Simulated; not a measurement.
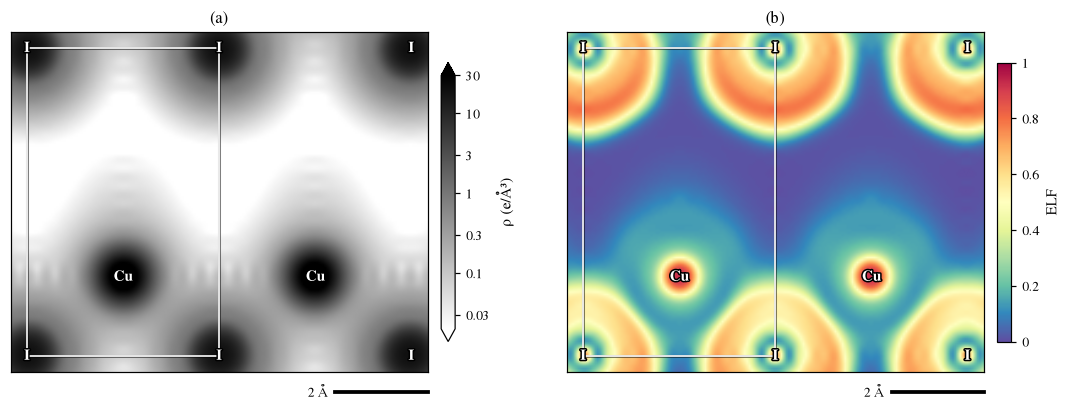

Figure 1: CuI. (a) valence electron density; (b) electron localisation function on the (010) plane of the conventional cell.

Space group P4/nmm; a cell that goes back to a database of computed crystals (as listed there, or changed since), not necessarily the ambient phase; not relaxed (largest force 0.9 eV/Å); computed pressure about −5 GPa in this cell.

Level of theory: Kohn-Sham DFT of a periodic cell, LDA, built-in PAW.

The density is the valence pseudo-density of a PAW calculation; it isn't the true density close to the nuclei.

Question: What do the fields say about this system?

Answer: The plane passes through I and Cu nuclei. Cu–I (2.70 Å): ρ at the midpoint is about 0.35 e/Å³, with its minimum of 0.31 e/Å³ about 1.2 Å from Cu; the ELF is about 0.50 at the midpoint. Between the atoms the lowest density in this plane is 0.005 e/Å³. The features right at Cu lie inside the PAW spheres, where the map follows smoothed inner orbitals and isn't to be read closely.

Question: Does the calculation give a band gap?

Answer: It is gapped, with a Kohn–Sham gap of 1.3 eV on the k-point mesh, an upper bound to the gap of this method.

Time and hardware: the LDA single point behind this (4 atoms in its input) took 7.2 s of wall time on 2 threads of Intel Xeon at 2.7 GHz, with a peak memory of 0.47 GiB. Command: `dft run input.yaml --threads 2 --pin off --max-ram 5632MiB --backend cpu --events-out ev --progress --plain --runs-dir out`. The host was shared with other jobs. The program was a development build.
